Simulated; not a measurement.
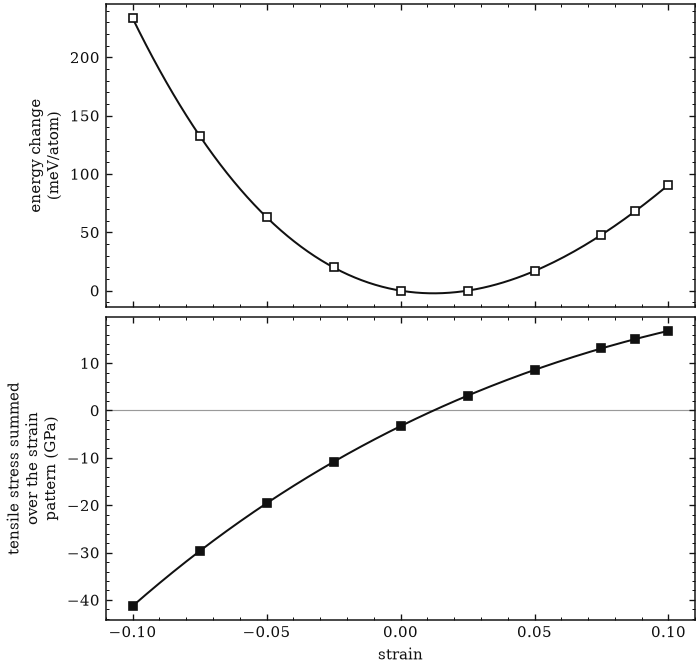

Calculation: homogeneous strain of a crystal along one Voigt pattern with engineering shear, fractional coordinates fixed, by plane-wave density functional theory with PAW datasets, free energies less that of the undisturbed cell; scalar-relativistic. Level: PBE, no spin polarisation.

| setting | value |
| --- | --- |
| wave cutoff | 420 eV |
| k mesh | 12×12×8 |
| occupations | Gaussian |
| smearing width | 0.05 eV |
| k shift | (0, 0, 0) (mesh steps) |
| start | as given |
| strain pattern | (1, 0, 0, 0, 0, 0) (xx yy zz yz xz xy with engineering shear) |

Structure:
```
CELL_PARAMETERS angstrom
3.54320 0.00000 0.00000
-1.77160 3.06850 0.00000
0.00000 0.00000 5.03880
ATOMIC_POSITIONS crystal
Pt 0.00000 0.00000 0.00000
S 0.33333 0.66667 0.25000
S 0.66667 0.33333 0.75000
```

Figure. Energy change and tensile stress summed over the strain pattern against strain for PtS₂, space group P-3m1 (No. 164).

The energy change is 234 meV/atom at strain −0.1000 and 91 meV/atom at 0.1000; the lowest computed point is at strain 0.0250 (0 meV/atom), and no other minimum shows. The tensile stress summed over the strain pattern rises from −41.3 GPa at strain −0.1000 to 16.8 GPa at 0.1000, and changes sign near 0.013. The slope of stress against strain at the start, which at zero pressure is the clamped-ion constant C11, is 279 GPa. The tensile stress at start is −3.32 GPa.

Caveats: reference crystal is not relaxed.

Timing: 10 of the runs behind this (PBE single point; inputs of 3 atoms) took 4.3 to 18 s of wall time each (median 13 s), on one thread of AMD EPYC 7R43 (Zen 3) or Intel Xeon 6975P-C (Granite Rapids). Launch command: `dft run input.yaml --threads 1 --pin off --max-ram 2560MiB --backend cpu --events-out ev --progress --plain --runs-dir out`. The hosts were shared with other jobs. The program was a development build.
